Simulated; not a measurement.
**Run report: Mg2Sn, single-point calculation**

System: Mg2Sn (Fm-3m, 3 atoms in the cell).
Method: DFT, r2SCAN, PAW with the program's default frozen-core files, scalar-relativistic; levels at fixed fractional wave vectors of a strained or displaced cell, no spin polarisation.

The structure derives from an entry of the Crystallography Open Database. It belongs to a series of runs on one base structure; here: all lengths changed by +0.5 %, PAW files. Figures and captions count atoms from 1; the log counts them from 0 in places.

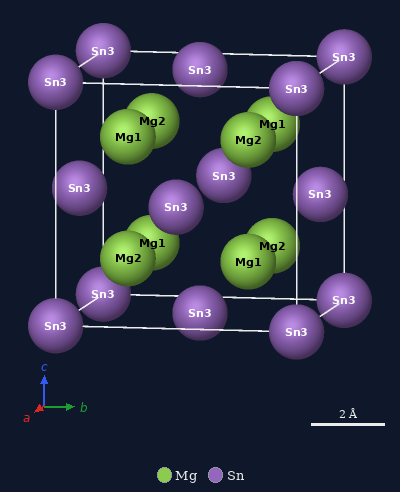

Figure 1. The structure as given in the input (spheres-only view of the cell 4 times as large as that of the calculation, set on its symmetry axes, seen slightly off an axis; atoms are numbered from 1 in the order of the input).

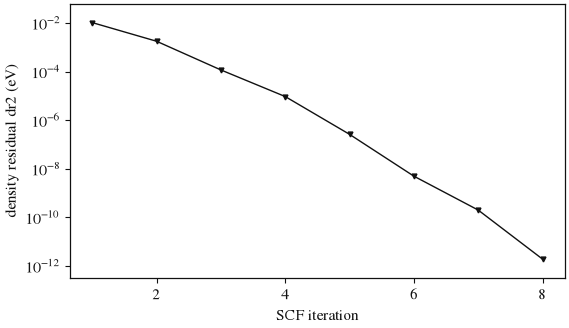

Figure 2. Convergence of the self-consistent field: density residual dr2 against the SCF iteration. The residual falls at every step.

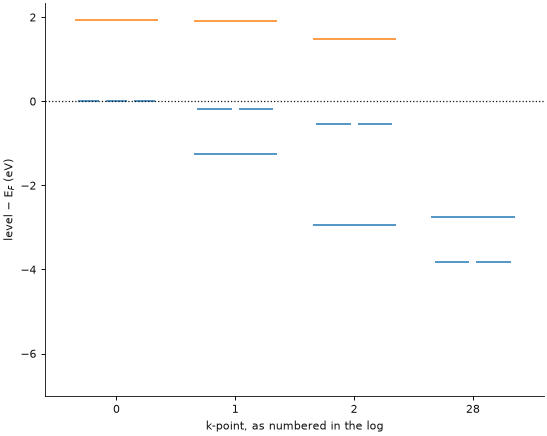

Figure 3. Kohn–Sham levels near the Fermi level (dotted) at the few k-points that the log prints; levels within 0.02 eV of each other stand side by side. Among these points the highest filled and lowest empty levels are 1.47 eV apart; the gap on the full mesh, 0.17 eV, has an edge at a point that isn't printed.

The input and output of the run follow.

### Input file
```yaml
crystal:
  lattice:
    - [0.0, 3.39774667317, 3.39774667317]
    - [3.39774667317, 0.0, 3.39774667317]
    - [3.39774667317, 3.39774667317, 0.0]
  atoms:
    - { symbol: Mg, position: [0.25, 0.25, 0.25] }
    - { symbol: Mg, position: [0.75, 0.75, 0.75] }
    - { symbol: Sn, position: [0.0, 0.0, 0.0] }
kpoints:
  mp_grid: { grid: [8, 8, 8] }
scf:
  occupations: { method: fixed }
  convergence: { dr2_threshold: 1.0e-10 }
hamiltonian:
  xc: r2scan
  pseudopotentials: { kind: paw }
output:
  forces: true
  stress: true
  eigenstates:
    kpoints:
      - [0.0, 0.0, 0.0]
      - [0.0, -0.5, -0.5]
      - [-0.5, 0.0, -0.5]
      - [-0.5, -0.5, 0.0]
      - [-0.5, 0.0, 0.0]
      - [0.0, -0.5, 0.0]
      - [0.0, 0.0, -0.5]
      - [-0.5, -0.5, -0.5]
  eigenvalues: true
```

Launch command:
```bash
dft run input.yaml --threads 1 --pin off --max-ram 3072MiB --backend cpu --events-out ev --progress --plain --runs-dir out
```

### What the program printed
```
Engine: dft, x86_64-unknown-linux-gnu
Pseudopotentials: kind: paw
Pseudopotential: Mg, paw, valence charge 10, recommended cutoff 500 eV (meta_gga), Mg.paw
Pseudopotential: Sn, paw, valence charge 14, recommended cutoff 500 eV (meta_gga), Sn.paw
Functional definition: r2SCAN
  parameter k0 = 0.174
  parameter k1 = 0.065
  parameter a1 = 4.9479
  exchange = r2scan_x(k0 = k0, k1 = k1, a1 = a1)
  correlation = r2scan_c
Crystal: 3 atoms, lattice volume = 78.452 Å³
Basis set: ecut = 500 eV, 1989 PW (Γ), exchange–correlation on 144×144×144 points (64 copies of the dense FFT grid, shifted against one another)
Bands: 21, of which v1, the nominal top of the filled ones, is band 17 counted from 1 (16 counted from 0)
Symmetry: 48 space group operations
Space group: Fm-3m (ITA 225), of the structure as read, at distance tolerance 4.3e-5 Å
k-points: 29 of 512
Non-local potential: Mg, projectors of the file, l = 0: 3, l = 1: 2, l = 2: 1
Non-local potential: Sn, projectors of the file, l = 0: 2, l = 1: 2, l = 2: 2, l = 3: 2
PAW form: soft (Blöchl's): semilocal exchange-correlation on the pseudo side does not see the compensation charge
PAW frozen core: Mg, regenerated for the run's functional (the file was generated under x = pbe(κ = 0.804, μ = 0.2195149727645171), c = pbe(β = 0.06672455060314922))
PAW frozen core: Sn, regenerated for the run's functional (the file was generated under x = pbe(κ = 0.804, μ = 0.2195149727645171), c = pbe(β = 0.06672455060314922))
PAW one-centre angular grid: Mg, 302 points (default); XC on 224 Gauss nodes
PAW one-centre angular grid: Sn, 590 points (default); XC on 249 of its mesh's 2787 points in the sphere
Initial density: superposition of atomic densities (neutral atoms: chi_scale 0, normalization atom), corrected by the library's trained network
Initial wavefunctions: pseudopotential atomic-orbital guess
Functional: x = r2scan, c = r2scan; τ floored in thin density (d = 2e-4 eV/Å³)
SCF iter   1: F=—  HF=-9892.208472 eV  |F-HF|=—  |Δ(HF+E_count)|=         —  Δρ=5.73e-3  dr2=1.03e-2  dr2_τ=5.22e-3  ethr=1.77e-3  ⟨swp⟩=5.0  Hψ=2461  notcnv=0  defer=40
preconditioner: auto → none  [insulator: Δε(μ)=0.098 eV  Ē_g=7.198 eV  n_scr=14 (ndim 8)  ℏωp=11.9 eV  f_vac=0.043  ε∞_Penn≈3.7]
SCF iter   2: F=—  HF=-9892.231300 eV  |F-HF|=—  |Δ(HF+E_count)|=   2.28e-2  Δρ=1.86e-3  dr2=1.76e-3  dr2_τ=5.24e-5  ethr=3.04e-5  ⟨swp⟩=3.0  Hψ=1461  notcnv=0  defer=51
SCF iter   3: F=—  HF=-9892.231704 eV  |F-HF|=—  |Δ(HF+E_count)|=   4.03e-4  Δρ=3.56e-4  dr2=1.16e-4  dr2_τ=4.48e-6  ethr=5.18e-6  ⟨swp⟩=2.0  Hψ=1167  notcnv=0  defer=51
SCF iter   4: F=—  HF=-9892.231734 eV  |F-HF|=—  |Δ(HF+E_count)|=   3.05e-5  Δρ=1.13e-4  dr2=9.33e-6  dr2_τ=1.08e-7  ethr=3.40e-7  ⟨swp⟩=2.0  Hψ=933  notcnv=0  defer=51
SCF iter   5: F=—  HF=-9892.231737 eV  |F-HF|=—  |Δ(HF+E_count)|=   3.04e-6  Δρ=1.71e-5  dr2=2.60e-7  dr2_τ=1.04e-8  ethr=2.74e-8  ⟨swp⟩=2.0  Hψ=870  notcnv=0
SCF iter   6: F=—  HF=-9892.231735 eV  |F-HF|=—  |Δ(HF+E_count)|=   2.25e-6  Δρ=3.72e-6  dr2=4.94e-9  dr2_τ=4.50e-10  ethr=7.64e-10  ⟨swp⟩=2.5  Hψ=949  notcnv=0
SCF iter   7: F=—  HF=-9892.231735 eV  |F-HF|=—  |Δ(HF+E_count)|=   1.40e-8  Δρ=3.71e-7  dr2=1.99e-10  dr2_τ=5.92e-12  ethr=1.45e-11  ⟨swp⟩=2.5  Hψ=1123  notcnv=0
SCF iter   8: F=-9892.231735 eV  HF=-9892.231735 eV  |F-HF|=5.46e-12  |Δ(HF+E_count)|=  3.27e-11  Δρ=4.14e-8  dr2=1.91e-12  dr2_τ=1.20e-14  ethr=1.00e-12  ⟨swp⟩=6.9  Hψ=2750  notcnv=0
SCF 1 converged in 8 iterations: F = -9892.231735 eV  dr2 = 1.91e-12
  greatest PAW one-centre occupation: 1.000 electrons in one spin orbital (limit 2), on the Mg atom at site 1 (counted from 0), in its partial waves of l = 0
NSCF: frozen V_eff on 8 k-points
SCF converged after 8 iterations
Free energy (F): -9892.231735 eV
Harris-Foulkes:  -9892.231735 eV  (|F-HF|=5.46e-12)
Internal energy: -9892.231735 eV  (E = F + TS)
E sigma→0 (E₀):  -9892.231735 eV
Fermi energy:    6.792631 eV
--- Per-component energies (eV) ---
  E_band       = -869.351724
  E_kinetic    = 337.680100
  E_local      = -4413.539544  (includes V_loc(G=0)·N_el)
  E_nonlocal   = 159.042433
  E_hartree    = 1836.712609
  E_xc         = -427.837251
  E_vxc        = -182.016834  (∫ρ·V_xc dr)
  E_paw        = -4754.620931  (= ΣΔE_a)
  E_vpaw       = -455.714508  (= ΣTr[D̂ρ^β])
  E_aug_tail   = -0.000003  (compensation charges beyond the density's cutoff)
  E_vtau       = 11.771430  (kinetic-family band-sum trace: ∫τ·v_τ [+ j·A + Jᵃ·Aᵃ] dr)
  E_ewald      = -2630.352050
  E_core_change = 0.682904  (= ΣΔE_core)
  E_smearing   = -0.000000  (= −TS)
  E_closure    = -0.000000  (closes the sum)
  Σ components = -9892.231735   (vs F -9892.231735, Δ=0.00e0)
--- Forces (eV/Å), atoms counted from 1 ---
  atom   1  Mg    -0.00000000     0.00000000     0.00000000
  atom   2  Mg     0.00000000    -0.00000000     0.00000000
  atom   3  Sn    -0.00000000     0.00000000     0.00000000
  max |Σ_I F_I| component: 3.70e-17 eV/Å
--- Stress (GPa, compression-positive) ---
       -0.684512      -0.000000       0.000000
       -0.000000      -0.684512       0.000000
        0.000000      -0.000000      -0.684512
  P = ⅓ Tr σ = -0.6845 GPa (-6.845 kbar)
--- Band table (eV; the first three rows and the last of 29) ---
  k-point 0: bands = ["-72.7538", "-72.7526", "-37.8541", "-37.8541", "-37.8541", "-37.8471", "-37.8471", "-37.8471", "-14.7104", "-14.7104", "-14.7104", "-14.6679", "-14.6679", "-2.6223", "6.7926", "6.7926", "6.7926", "8.7149", "9.1754", "9.1754", "9.1754"]
  k-point 1: bands = ["-72.7538", "-72.7527", "-37.8539", "-37.8539", "-37.8539", "-37.8474", "-37.8473", "-37.8473", "-14.7103", "-14.7099", "-14.7099", "-14.6678", "-14.6678", "-2.4902", "5.5442", "6.5990", "6.5990", "8.7044", "9.4753", "9.4753", "10.1153"]
  k-point 2: bands = ["-72.7536", "-72.7528", "-37.8531", "-37.8531", "-37.8531", "-37.8482", "-37.8481", "-37.8481", "-14.7101", "-14.7086", "-14.7086", "-14.6675", "-14.6675", "-2.1161", "3.8424", "6.2610", "6.2610", "8.2651", "9.6906", "9.6906", "11.6943"]
  k-point 28: bands = ["-72.7532", "-72.7532", "-37.8554", "-37.8553", "-37.8507", "-37.8507", "-37.8461", "-37.8460", "-14.7087", "-14.7087", "-14.7030", "-14.6687", "-14.6658", "-0.7469", "2.9615", "2.9615", "4.0506", "9.7347", "10.1250", "10.1250", "10.4629"]
```

### Key numbers

- outcome: converged
- space group (tolerance 0.01 Å): Fm-3m (225)
- electrons treated: 34
- free energy: −9892.2317 eV
- Fermi energy: 6.793 eV
- gap on the k-point mesh: 0.17 eV
- pressure: −0.68 GPa
- largest force (length of the vector): under 0.001 eV/Å
- hardware: 1 thread of Intel Xeon @ 2.90GHz (Ice Lake), 32 GiB of memory available, shared host
- wall time: 6.5 s
- peak memory: 0.59 GiB
